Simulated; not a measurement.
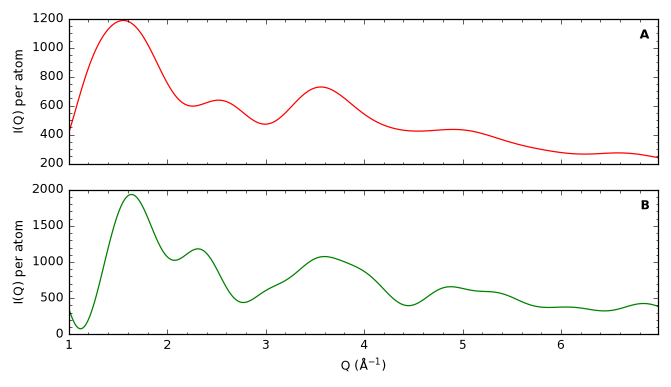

X-ray scattering of spheres cut from the crystal structure of WO₃ (P4/nmm, a = 5.303 Å, b = 5.303 Å, c = 3.935 Å, α = 90.00°, β = 90.00°, γ = 90.00°), calculated atom by atom with the Debye equation (B = 0.5 Å², no relaxation of the surface). Structure used: the input geometry of an electronic-structure calculation (not necessarily at equilibrium).

### The spheres are 10 and 14 Å across. Which curve is which?

curve A: 10 Å (37 atoms); curve B: 14 Å (103 atoms). Peak widths go roughly as 2π/D, so the largest sphere has the sharpest peaks.

The calculation behind this (8 atoms in its input) took 9.8 s of wall time on 2 threads (processor not recorded). The program was a development build.
